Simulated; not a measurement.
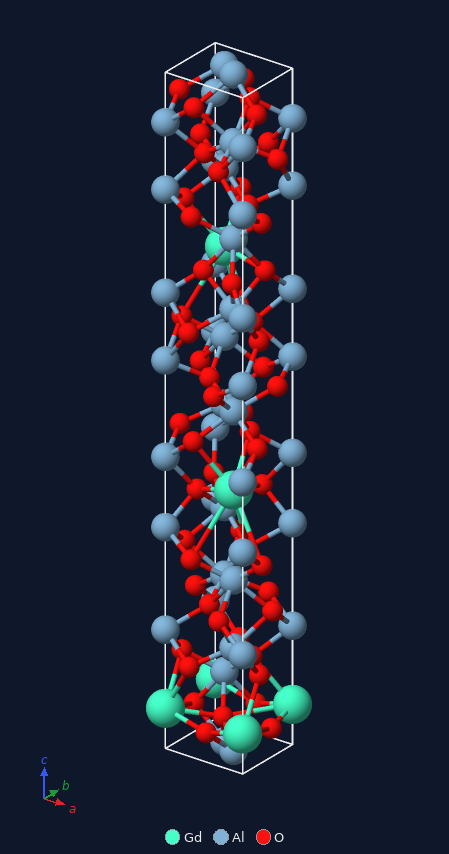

Ball-and-stick representation of a periodic structure, projected slightly off an axis. Atoms at the boundary of the conventional unit cell (the box) are drawn once for each face, edge or corner they touch. Cell: a = 4.774 Å, b = 4.774 Å, c = 26.030 Å, α = 90.00°, β = 90.00°, γ = 120.00°.

What does the picture show?

The solid is GdAl7O12. The atoms follow space group R3 (No. 146); the Bravais lattice is rhombohedral (trigonal R). The cell comprises 3 formula units: 3 Gd, 21 Al, 36 O. Around each Al lie six O at about 1.7 to 2.0 Å. Some metal-metal contacts may not be counted. The bonds build a three-dimensional framework.

The structure comes from a structure listed in the Materials Project, repeated into a supercell with a point defect put in. The atoms were relaxed in a fixed cell with DFT PBEsol+U, scalar-relativistic, plane waves, PAW.

Cost: the PBEsol+U relaxation behind this (20 atoms in its input) took 69 s on 8 threads of Arm Neoverse V2, with a peak memory of 1.1 GiB. The host was shared, and the program was a development build.
